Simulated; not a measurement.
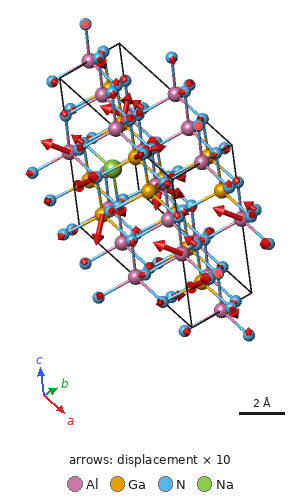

This is a relaxation of a defect cell of composition NaAl8Ga8N16. The starting structure is drawn; red arrows show the displacements, magnified 10 times.

Style: ball-and-stick. Shown: the cell of the calculation (origin shifted), slightly off an axis.

Case: Na interstitial, charge +0, atoms relaxed at the host's cell.

Computed with DFT PBE, scalar-relativistic, plane waves, PAW. Settings: plane-wave cutoff 420 eV; k-point mesh 2 × 2 × 2; occupations gaussian; smearing width 0.01 eV; mesh shifted by (0.5, 0.5, 0.5); collinear spin; atoms relaxed in a fixed cell; force threshold 0.025 eV/Å; at most 45 steps.

What did the optimiser do to the structure, and how much energy did it gain?

The largest moves, 0.15 Å, are those of Al and Ga atoms. By element the largest moves are Al 0.15 Å, Ga 0.15 Å, N 0.07 Å. Na stays in place. The cell doesn't change. Near-neighbour distances that change, for instance: Al–Na 2.232 → 2.385 Å, Ga–Na 2.240 → 2.393 Å, Ga–N 1.968 → 2.090 Å, Al–N 1.908 → 1.994 Å. Bond angles that change, for instance: N–Al–N 112.3° → 119.3°, N–Ga–N 110.6° → 117.3°, N–Ga–N 110.6° → 106.8°. The energy falls by 1.721 eV per cell of the calculation in 3 accepted moves (4 points after the start). The largest force component goes from 3.6 to 0.013 eV/Å. 1 step only repeated the SCF at the same geometry.

Limits of the set-up: the k-point mesh may be coarse for a cell with partly filled bands; the periodic images lie only 7.8 Å apart, so the values are limited by the cell's size.

Run time: a run of the PBE relaxation behind this (33 atoms in its input) took 1.9 min of wall time on 4 threads of Arm Neoverse V1, with a peak memory of 1.2 GiB. Launch command: `dft run input.yaml --threads 4 --pin off --max-ram 6144MiB --backend cpu --events-out ev --progress --plain --runs-dir out`. The machine was shared, so the time is rough. The program was a development build.
